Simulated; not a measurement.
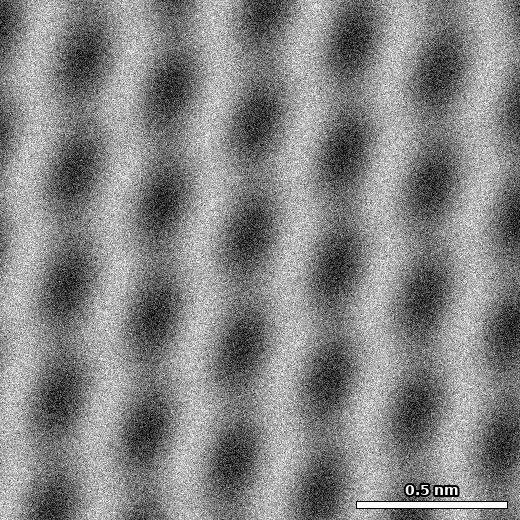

HRTEM-like image of LaCrAsO (P4/nmm, No. 129) along [211]. Simulated in the weak-phase-object approximation with neutral-atom potentials: 300 kV, Cs = 1.20 mm, defocus −583 Å (negative is underfocus), defocus spread 40 Å, aperture 0.49 1/Å. Shot noise was added. Model: the input geometry of an electronic-structure calculation (not necessarily at equilibrium).

Question: What point resolution do these settings give, and which lattice spacings pass?

Answer: About 2.0 Å (0.66 |Cs|^(1/4) λ^(3/4) with λ = 0.0197 Å). The spacings that carry visible contrast are {101} at 3.69 Å, {102} at 3.00 Å, {111} at 2.72 Å. Columns 0.87 Å apart are closer than that and merge.

Question: Do the atom columns appear dark or bright, and why?

Answer: Dark. With positive Cs and underfocus sin χ is negative over the pass band, so the strongest columns (La) come out darker than the background.

Time and hardware: the run behind this (8 atoms in its input) needed 15 s of wall time on 4 threads of Intel Xeon Gold 6455B (Sapphire Rapids), with a peak memory of 1.3 GiB. The host was shared, and the program was a development build.
